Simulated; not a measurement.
# SrMg2As2: the cost of one run

Computed with an electronic-structure code (DFT PBE, scalar-relativistic, plane waves, PAW, unless a step's input says otherwise).

### 1 The starting structure

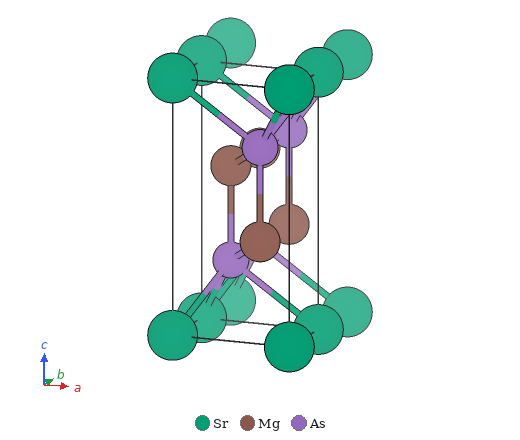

The starting structure, seen slightly off an axis (strontium teal, magnesium brown, arsenic purple). 1×2×1 cells are drawn. Atoms on the faces are drawn again on the opposite ones.

As a file:

```
CELL_PARAMETERS angstrom
4.41664 0.00000 0.00000
-2.20832 3.82493 0.00000
0.00000 0.00000 7.41515
ATOMIC_POSITIONS crystal
Sr 0.00000 0.00000 0.00000
Mg 0.66667 0.33333 0.37094
Mg 0.33333 0.66667 0.62906
As 0.33333 0.66667 0.26263
As 0.66667 0.33333 0.73737
```

Source of the structure: the Materials Project (structure only).

(A quick probe on a coarse mesh, which set the mesh and smearing, is not shown.)

### 3 Relaxing cell and atoms

input.yaml reads:

```yaml
crystal:
  lattice:
    - [4.4166444179, 0.0, 0.0]
    - [-2.2083222089, 3.8249262654, 0.0]
    - [0.0, 0.0, 7.41514765]
  atoms:
    - { symbol: Sr, position: [0.0, 0.0, 0.0] }
    - { symbol: Mg, position: [0.66666667, 0.33333333, 0.37093538] }
    - { symbol: Mg, position: [0.33333333, 0.66666667, 0.62906462] }
    - { symbol: As, position: [0.33333333, 0.66666667, 0.26262806] }
    - { symbol: As, position: [0.66666667, 0.33333333, 0.73737194] }
basis:
  ecutwfc: 420
kpoints:
  mp_grid: { grid: [9, 9, 4] }
hamiltonian:
  xc: pbe
scf:
  occupations: { method: gaussian, width: 0.02 }
output:
  forces: true
  stress: true
  eigenvalues: true
relax:
  adjacent_minimum: "off"
  f_tol: 0.005
  max_steps: 80
  cell: { stress_tol: 0.05 }
```

Started as:

```sh
> dft run input.yaml --threads 1 --pin off --max-ram 3072MiB --backend cpu --events-out ev --progress --plain --runs-dir out
```

What time and memory should one allow on 1 thread of an x86-64 CPU, shared host?

About 41 s, with a peak of 0.59 GiB.
